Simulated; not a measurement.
## SnSeS: GW calculation

SnSeS (P3m1, 3 atoms in the cell), computed with DFT, HSE06, plane waves, PAW, no spin polarisation (unnamed code).

The structure derives from a Materials Project entry. The geometry comes from this level: r2scan-rvv10. It belongs to a series of runs on one base structure; here: G0W0 settings.

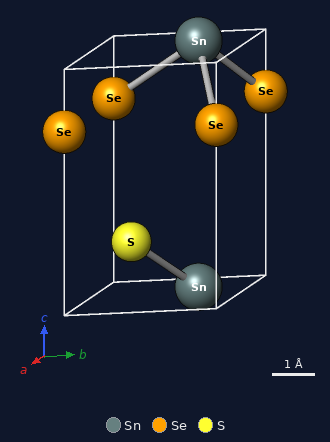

**Figure 1.** The input geometry (ball-and-stick view of the cell of the calculation, seen slightly off an axis). An atom can appear more than once, as a periodic image.

Results in brief:

| quantity | value |
| --- | --- |
| outcome | converged |
| space group (tolerance 0.01 Å) | P3m1 (156) |
| electrons treated | 36 |
| free energy | −12402.5347 eV |
| Fermi energy | 6.622 eV |
| gap on the k-point mesh | 1.72 eV |
| quasiparticle gap on the mesh | 2.05 eV |
| hardware | 4 threads of Arm Neoverse N1, 112 GiB of memory available, shared host |
| wall time | 58 s (CPU time 3.1 min) |
| peak memory | 1.5 GiB |

Notes:

Settings noted for this run: G0W0 settings. The GW levels are not extrapolated in basis or mesh.

Input file:
```yaml
crystal:
  lattice:
    - [3.7435629705, 0.0, 0.0]
    - [-1.8717814852, 3.2420206331, 0.0]
    - [0.0, 0.0, 6.0968352019]
  atoms:
    - { symbol: Sn, position: [0.3333333333, 0.6666666667, 0.0078326934] }
    - { symbol: Se, position: [0.0, 0.0, 0.7467171931] }
    - { symbol: S, position: [0.6666666667, 0.3333333333, 0.2454511135] }
kpoints:
  mp_grid: { grid: [6, 6, 2] }
hamiltonian:
  xc: hse06
scf:
  occupations: { method: fixed }
gw:
  n_empty_bands: 30
  ecut_chi: 40
  qp_bands: [v1, c1]
  qp_kpoints: band_edges
  screening: { model: contour_deformation }
```

Command:
```bash
dft run input.yaml --threads 4 --pin off --max-ram 4608MiB --backend cpu --events-out ev --progress --plain --runs-dir out
```

The program's output:
```
Engine: dft, aarch64-unknown-linux-gnu
Pseudopotentials: kind: paw
Pseudopotential: Sn, paw, valence charge 14, recommended cutoff 420 eV (normal), Sn.paw
Pseudopotential: Se, paw, valence charge 16, recommended cutoff 420 eV (normal), Se.paw
Pseudopotential: S, paw, valence charge 6, recommended cutoff 420 eV (normal), S.paw
Functional definition: HSE06
  parameter a = 0.25
  parameter omega = 0.11/bohr
  exchange = pbe_x - a*pbe_x_sr(omega) + a*exact_x_sr(omega)
  correlation = pbe_c
davidson cushion auto → on  (no smearing: the cushion is to keep the highest requested band from converging to the state above it; pin scf.eigensolver.cushion to override)
Crystal: 3 atoms, lattice volume = 73.996 Å³
Basis set: ecut = 420 eV, 1449 PW (Γ)
Bands: 22, of which v1, the nominal top of the filled ones, is band 18 counted from 1 (17 counted from 0)
Symmetry: 6 space group operations
Space group: P3m1 (ITA 156), of the structure as read, at distance tolerance 4.2e-5 Å
k-points: 14 of 72 (time reversal used)
Non-local potential: Sn, projectors of the file, l = 0: 2, l = 1: 2, l = 2: 2, l = 3: 2
Non-local potential: Se, projectors of the file, l = 0: 2, l = 1: 2, l = 2: 3, l = 3: 1
Non-local potential: S, projectors of the file, l = 0: 2, l = 1: 2, l = 2: 2
PAW form: soft (Blöchl's): semilocal exchange-correlation on the pseudo side does not see the compensation charge
PAW frozen core: Sn, regenerated for the run's functional, and the local potential with it (the file was generated under x = pbe(κ = 0.804, μ = 0.2195149727645171), c = pbe(β = 0.06672455060314922))
PAW frozen core: Se, regenerated for the run's functional, and the local potential with it (the file was generated under x = pbe(κ = 0.804, μ = 0.2195149727645171), c = pbe(β = 0.06672455060314922))
PAW frozen core: S, regenerated for the run's functional, and the local potential with it (the file was generated under x = pbe(κ = 0.804, μ = 0.2195149727645171), c = pbe(β = 0.06672455060314922))
PAW one-centre angular grid: Sn, 590 points (default); XC on 64 Gauss nodes
PAW one-centre angular grid: Se, 590 points (default); XC on 64 Gauss nodes
PAW one-centre angular grid: S, 110 points (default); XC on 64 Gauss nodes
Initial density: superposition of atomic densities (neutral atoms: chi_scale 0, normalization atom), corrected by the library's trained network
Initial wavefunctions: pseudopotential atomic-orbital guess
Functional: x = pbe(κ = 0.804, μ = 0.2195149727645171), c = pbe(β = 0.06672455060314922), warm-up for x = pbe(κ = 0.804, μ = 0.2195149727645171) + 0.25 (exact − pbe) at short range (hse, ω = 0.20786987370883472 Å⁻¹), c = pbe(β = 0.06672455060314922); HSE06 as pw.x's `hse` composes it (authors' and Libxc's form: `xc: wpbeh`)
SCF iter   1: F=—  HF=-12396.346920 eV  |F-HF|=—  |Δ(HF+E_count)|=         —  Δρ=1.63e-3  dr2=3.14e-3  ethr=1.77e-3  ⟨swp⟩=7.2  Hψ=1328  notcnv=0
preconditioner: auto → none  [insulator: Δε(μ)=1.048 eV  Ē_g=15.806 eV  n_scr=22 (ndim 8)  ℏωp=22.0 eV  f_vac=0.053]
SCF iter   2: F=—  HF=-12396.347655 eV  |F-HF|=—  |Δ(HF+E_count)|=   7.35e-4  Δρ=1.12e-3  dr2=2.01e-3  ethr=8.71e-6  ⟨swp⟩=5.4  Hψ=1042  notcnv=0  defer=2
iter 3 solved again at ethr=2.91e-7 eV; its pass at ethr=5.58e-6 eV (dr2=1.05e-4 eV) is discarded
SCF iter   3: F=—  HF=-12396.347287 eV  |F-HF|=—  |Δ(HF+E_count)|=   3.69e-4  Δρ=5.41e-4  dr2=1.08e-4  ethr=2.91e-7  ⟨swp⟩=3.9  Hψ=1536  notcnv=0
SCF iter   4: F=-12396.347409 eV  HF=-12396.347401 eV  |F-HF|=8.85e-6  |Δ(HF+E_count)|=   1.14e-4  Δρ=1.19e-4  dr2=4.46e-6  ethr=2.91e-7  ⟨swp⟩=3.0  Hψ=805  notcnv=0
SCF 1 stopped early in 4 iterations: F = -12396.347409 eV  dr2 = 4.46e-6
  greatest PAW one-centre occupation: 1.000 electrons in one spin orbital (limit 2), on the Se atom at site 1 (counted from 0), in its partial waves of l = 2
Initial density: handed on by an earlier stage of this run
Initial wavefunctions: those handed on with the density
Functional: x = pbe(κ = 0.804, μ = 0.2195149727645171) + 0.25 (exact − pbe) at short range (hse, ω = 0.20786987370883472 Å⁻¹), c = pbe(β = 0.06672455060314922); HSE06 as pw.x's `hse` composes it (authors' and Libxc's form: `xc: wpbeh`)
Exchange kernel: α = 0.2500, screened, ω = 0.2079 Å⁻¹, Wigner–Seitz truncation, v(0) = 1024.6772 eV·Å³, q-mesh 6×6×2, nearest image of the exchange supercell L = 12.19 Å, pair-density grid 18×18×27, without the augmentation charges, whose exchange is taken in its separable form by FFT convolution over the k-point mesh (sized by the pseudopotential files, 24×24×45 at the most), smooth part of the exact exchange by density-matrix convolution
Frozen-core exchange: fock
SCF iter   1: F=—  HF=-12402.534032 eV  |F-HF|=—  |Δ(HF+E_count)|=         —  Δρ=5.92e-3  dr2=2.20e-2  ethr=1.24e-7  ⟨swp⟩=9.9  Hψ=1981  notcnv=0
preconditioner: auto → none  [insulator: Δε(μ)=1.707 eV  Ē_g=11.064 eV  n_scr=22 (ndim 8)  ℏωp=17.3 eV  f_vac=0.054]
SCF iter   2: F=—  HF=-12402.525816 eV  |F-HF|=—  |Δ(HF+E_count)|=   8.22e-3  Δρ=2.95e-3  dr2=8.22e-3  ethr=1.24e-7  ⟨swp⟩=6.6  Hψ=1483  notcnv=0  defer=18
SCF iter   3: F=—  HF=-12402.524521 eV  |F-HF|=—  |Δ(HF+E_count)|=   1.30e-3  Δρ=1.29e-3  dr2=2.95e-3  ethr=1.24e-7  ⟨swp⟩=6.2  Hψ=1394  notcnv=0  defer=2
SCF iter   4: F=—  HF=-12402.534592 eV  |F-HF|=—  |Δ(HF+E_count)|=   1.01e-2  Δρ=1.05e-3  dr2=5.61e-4  ethr=1.24e-7  ⟨swp⟩=5.1  Hψ=1376  notcnv=0  defer=1
SCF iter   5: F=—  HF=-12402.534459 eV  |F-HF|=—  |Δ(HF+E_count)|=   1.33e-4  Δρ=1.80e-4  dr2=4.14e-5  ethr=1.24e-7  ⟨swp⟩=4.0  Hψ=1055  notcnv=0
SCF iter   6: F=—  HF=-12402.534668 eV  |F-HF|=—  |Δ(HF+E_count)|=   2.09e-4  Δρ=1.64e-4  dr2=3.49e-5  ethr=4.68e-8  ⟨swp⟩=4.6  Hψ=1142  notcnv=0  defer=1
SCF iter   7: F=-12402.534657 eV  HF=-12402.534659 eV  |F-HF|=2.03e-6  |Δ(HF+E_count)|=   8.95e-6  Δρ=3.87e-5  dr2=3.10e-6  ethr=4.68e-8  ⟨swp⟩=3.9  Hψ=841  notcnv=0
SCF 2 stopped early in 7 iterations: F = -12402.534657 eV  dr2 = 3.10e-6
hybrid outer 1: dexx = +1.215e-2 eV, tail = 1.04e-4 eV
Exchange kernel: α = 0.2500, screened, ω = 0.2079 Å⁻¹, Wigner–Seitz truncation, v(0) = 1024.6772 eV·Å³, q-mesh 6×6×2, nearest image of the exchange supercell L = 12.19 Å, pair-density grid 18×18×27, without the augmentation charges, whose exchange is taken in its separable form by FFT convolution over the k-point mesh (sized by the pseudopotential files, 24×24×45 at the most), smooth part of the exact exchange by density-matrix convolution
Frozen-core exchange: fock
SCF iter   1: F=—  HF=-12402.534653 eV  |F-HF|=—  |Δ(HF+E_count)|=         —  Δρ=3.99e-5  dr2=9.35e-7  ethr=1.44e-6  ⟨swp⟩=2.9  Hψ=705  notcnv=0
preconditioner: auto → none  [insulator: Δε(μ)=1.717 eV  Ē_g=11.066 eV  n_scr=22 (ndim 8)  ℏωp=17.3 eV  f_vac=0.057]
SCF iter   2: F=—  HF=-12402.534655 eV  |F-HF|=—  |Δ(HF+E_count)|=   2.00e-6  Δρ=3.14e-5  dr2=5.85e-7  ethr=2.31e-9  ⟨swp⟩=5.0  Hψ=1323  notcnv=0
iter 3 solved again at ethr=1.20e-10 eV; its pass at ethr=1.51e-9 eV (dr2=4.32e-8 eV) is discarded
SCF iter   3: F=-12402.534655 eV  HF=-12402.534655 eV  |F-HF|=8.20e-9  |Δ(HF+E_count)|=   1.64e-7  Δρ=1.22e-5  dr2=4.87e-8  ethr=1.20e-10  ⟨swp⟩=2.5  Hψ=1433  notcnv=0
SCF 3 converged in 3 iterations: F = -12402.534655 eV  dr2 = 4.87e-8
```

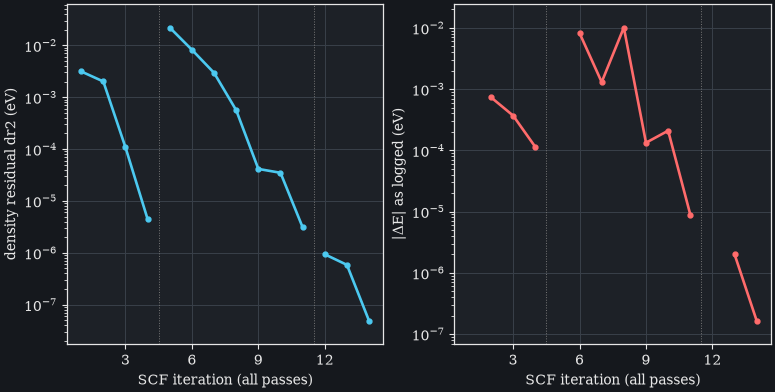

**Figure 2.** Convergence of the self-consistent field: density residual dr2 and size of the energy change against the SCF iteration. The run starts with a semilocal functional; after that each stretch between dotted lines is one SCF of the hybrid functional between two exact rebuilds of the exchange operator by the outer loop. Early passes are stopped at a loose threshold. The passes take 4, 7 and 3 iterations.

```
hybrid outer 2: dexx = +8.179e-7 eV, tail = 1.40e-7 eV, Δε = 2.48e-3 eV (about 1.93e-4 eV left of the loop's levels)
NSCF: frozen V_eff on 14 k-points
Exchange-term sweep: 0 of 14 (spin, k) points
Exchange-term sweep: 1 of 14 (spin, k) points
Exchange-term sweep: 2 of 14 (spin, k) points
Exchange-term sweep: 3 of 14 (spin, k) points
Exchange-term sweep: 4 of 14 (spin, k) points
Exchange-term sweep: 5 of 14 (spin, k) points
Exchange-term sweep: 6 of 14 (spin, k) points
Exchange-term sweep: 7 of 14 (spin, k) points
Exchange-term sweep: 8 of 14 (spin, k) points
Exchange-term sweep: 9 of 14 (spin, k) points
Exchange-term sweep: 10 of 14 (spin, k) points
Exchange-term sweep: 11 of 14 (spin, k) points
Exchange-term sweep: 12 of 14 (spin, k) points
Exchange-term sweep: 13 of 14 (spin, k) points
Exchange-term sweep: 14 of 14 (spin, k) points
G₀W₀ screening: q 1/14
G₀W₀ screening: q 2/14 (q-point 11)
G₀W₀ screening: q 3/14 (q-point 12)
G₀W₀ screening: q 4/14 (q-point 3)
G₀W₀ screening: q 5/14 (q-point 4)
G₀W₀ screening: q 6/14 (q-point 5)
G₀W₀ screening: q 7/14 (q-point 6)
G₀W₀ screening: q 8/14 (q-point 9)
G₀W₀ screening: q 9/14 (q-point 10)
G₀W₀ screening: q 10/14 (q-point 7)
G₀W₀ screening: q 11/14 (q-point 8)
G₀W₀ screening: q 12/14 (q-point 13)
G₀W₀ screening: q 13/14 (q-point 14)
G₀W₀ screening: q 14/14 (q-point 2)
G₀W₀ self-energy: k 1/12
G₀W₀ self-energy: k 2/12
G₀W₀ self-energy: k 3/12
G₀W₀ self-energy: k 4/12
G₀W₀ self-energy: k 5/12
G₀W₀ self-energy: k 6/12
G₀W₀ self-energy: k 7/12
G₀W₀ self-energy: k 8/12
G₀W₀ self-energy: k 9/12
G₀W₀ self-energy: k 10/12
G₀W₀ self-energy: k 11/12
G₀W₀ self-energy: k 12/12
hybrid SCF converged: 2 outer / 10 inner (+4 warm-up), last move |dexx| = 8.18e-7 eV, tail = 1.40e-7 eV
Stability not checked: this state was not tested for a lower state beside it, because the functional holds exact exchange (a hybrid, or Hartree-Fock), whose exchange loop this test does not read (fock_operator; see scf.lower_state_search)
Free energy (F): -12402.534655 eV
Frozen-core exchange: fock
Harris-Foulkes:  -12402.534655 eV  (|F-HF|=8.20e-9)
Internal energy: -12402.534655 eV  (E = F + TS)
E sigma→0 (E₀):  -12402.534655 eV
Fermi energy:    6.622362 eV
--- Per-component energies (eV) ---
  E_band       = -585.497098
  E_kinetic    = 410.749454
  E_local      = -4145.901259  (includes V_loc(G=0)·N_el)
  E_nonlocal   = -599.266348
  E_hartree    = 2131.612043
  E_xc         = -460.526244
  E_vxc        = -224.078264  (∫ρ·V_xc dr)
  E_exx        = -116.041998  (= α·E_x^exact, valence–valence)
  E_paw        = -6664.445767  (= ΣΔE_a)
  E_vpaw       = -58.138083  (= ΣTr[D̂ρ^β])
  E_aug_tail   = -0.000602  (compensation charges beyond the density's cutoff)
  E_ewald      = -2957.808478
  E_core_change = -0.905455  (= ΣΔE_core)
  E_smearing   = -0.000000  (= −TS)
  E_closure    = -0.000000  (closes the sum)
  Σ components = -12402.534655   (vs F -12402.534655, Δ=-3.64e-12)
--- Band table (eV; the first three rows and the last of 14) ---
  k-point 0: bands = ["-43.6824", "-43.6824", "-43.6626", "-43.6626", "-43.6529", "-16.5951", "-16.5951", "-16.5331", "-16.5164", "-16.5164", "-8.5664", "-6.5887", "0.2177", "5.5425", "5.5425", "6.3802", "6.5411", "6.5411", "8.7604", "10.7827"]
  k-point 1: bands = ["-43.6824", "-43.6824", "-43.6626", "-43.6626", "-43.6529", "-16.5951", "-16.5951", "-16.5329", "-16.5164", "-16.5164", "-8.3854", "-6.9509", "1.2875", "4.3664", "5.5123", "5.5123", "6.6224", "6.6224", "10.0006", "10.8382"]
  k-point 2: bands = ["-43.6824", "-43.6823", "-43.6626", "-43.6626", "-43.6528", "-16.6120", "-16.5862", "-16.5268", "-16.5192", "-16.5124", "-8.2541", "-6.3876", "0.2831", "3.7607", "4.9202", "5.0946", "6.3872", "6.5782", "9.8591", "11.5309"]
  k-point 13: bands = ["-43.6820", "-43.6820", "-43.6627", "-43.6627", "-43.6526", "-16.6233", "-16.6202", "-16.5118", "-16.5109", "-16.4931", "-6.2039", "-6.0544", "-1.1520", "2.0193", "2.2107", "2.6582", "5.9828", "6.1971", "10.0667", "12.4296"]
  guard bands above this table: 2 of the run's 22 bands. The solve was not asked for them (output.publish_guard_bands: true or output.eigenvalues: true publishes all)
--- G₀W₀: contour deformation, 6 samples at zero and on the imaginary axis and 1 off it, 72 q-points, 30 empty bands' worth ---
  eigenvalues of the whole cell's RPA ε∞ on this k-mesh (on a slab, of 1 + 4πα/V) = 4.8336, 7.6344, 7.6344; static W/v taken at q = 0 is 0.164254
  bands read: the sum over 48 bands ends inside a degenerate multiplet in 2 slots, whose members it reads at an even weight; the widest, k=0: bands 48 to 49 (counted from 1) at 1/2 each
  gw.qp_kpoints: band_edges: 12 of 14 stored k-points solved, in 1 pass; an edge of the gap read off the rows below is read off those points alone
    valence top: of the k-points left out ik 9 came nearest to being solved in a further pass, in band 18 (counted from 1, as in the quasiparticle table): it holds the edge there only if its correction is more favourable than any solved in that band by at least 0.786 eV; those differ by 0.163 eV
    conduction bottom: of the k-points left out ik 10 came nearest to being solved in a further pass, in band 19 (counted from 1, as in the quasiparticle table): it holds the edge there only if its correction is more favourable than any solved in that band by at least 0.793 eV; those differ by 0.166 eV
    ik  band        ε_KS         Σx   Σc(E_QP)       V_xc       Z   E_QP_lin       E_QP  E_QP is
     0    18      6.5411   -17.6058     2.1753   -15.9765  0.7828     7.0831     7.0870  root
     0    19      8.7604   -11.1896    -2.6494   -14.7027  0.8132     9.6320     9.6241  root
     1    18      6.6224   -17.7169     2.1569   -16.1105  0.7834     7.1690     7.1729  root
     1    19     10.0006   -11.2807    -2.8885   -15.1276  0.8004    10.9733    10.9590  root
     2    18      6.5782   -17.7991     2.2001   -16.1470  0.7812     7.1223     7.1262  root
     2    19      9.8591   -11.6645    -2.7819   -15.4413  0.7941    10.8704    10.8539  root
     3    18      6.4417   -17.6350     2.2162   -15.9453  0.7796     6.9644     6.9682  root
     3    19      9.8301   -11.0665    -2.8103   -14.8525  0.7959    10.8213    10.8057  root
     4    18      6.4019   -17.8502     2.2691   -16.1052  0.7779     6.9223     6.9260  root
     4    19      9.0682   -10.5196    -2.6745   -14.1035  0.8013     9.9889     9.9776  root
     5    18      6.0946   -17.5633     2.3284   -15.7224  0.7734     6.5785     6.5822  root
     5    19      8.8104   -10.5618    -2.6072   -14.0681  0.8023     9.7193     9.7094  root
     6    18      6.2872   -17.8575     2.3048   -16.0657  0.7761     6.7964     6.8002  root
     6    19      8.6140   -10.7657    -2.4859   -14.1454  0.8031     9.5170     9.5078  root
     7    18      5.9344   -17.5485     2.3778   -15.6441  0.7704     6.4041     6.4078  root
     7    19      8.3397   -10.6502    -2.4854   -14.0149  0.8029     9.2272     9.2190  root
     8    18      6.3366   -17.8718     2.4754   -15.9040  0.7737     6.8405     6.8443  root
     8    19      9.7961   -11.2025    -2.8207   -15.0161  0.7901    10.8078    10.7891  root
    11    18      5.9925   -17.7346     2.5293   -15.6781  0.7703     6.4617     6.4653  root
    11    19      9.4143   -11.1126    -2.7318   -14.8075  0.7932    10.3922    10.3773  root
    12    18      5.0996   -16.8799     2.6374   -14.6299  0.7524     5.4830     5.4869  root
    12    19      8.9773   -10.1179    -2.6455   -13.6135  0.7995     9.8366     9.8274  root
    13    18      6.1971   -17.8240     2.4179   -15.9017  0.7743     6.6890     6.6926  root
    13    19     10.0667   -11.4685    -2.9849   -15.4694  0.7808    11.1086    11.0828  root
```

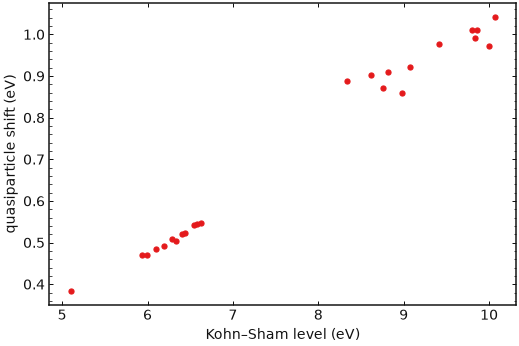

**Figure 3.** Quasiparticle corrections (linearised) against the Kohn–Sham levels, for the bands and k-points computed. On this mesh the gap goes from 1.72 to 2.05 eV.

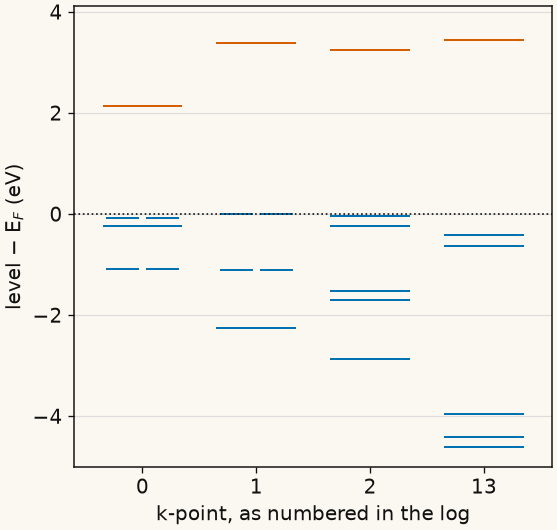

**Figure 4.** Kohn–Sham levels near the Fermi level (dotted) at the few k-points that the log prints; levels within 0.02 eV of each other stand side by side. Among these points the highest filled and lowest empty levels are 2.14 eV apart; the gap on the full mesh, 1.72 eV, has an edge at a point that isn't printed.
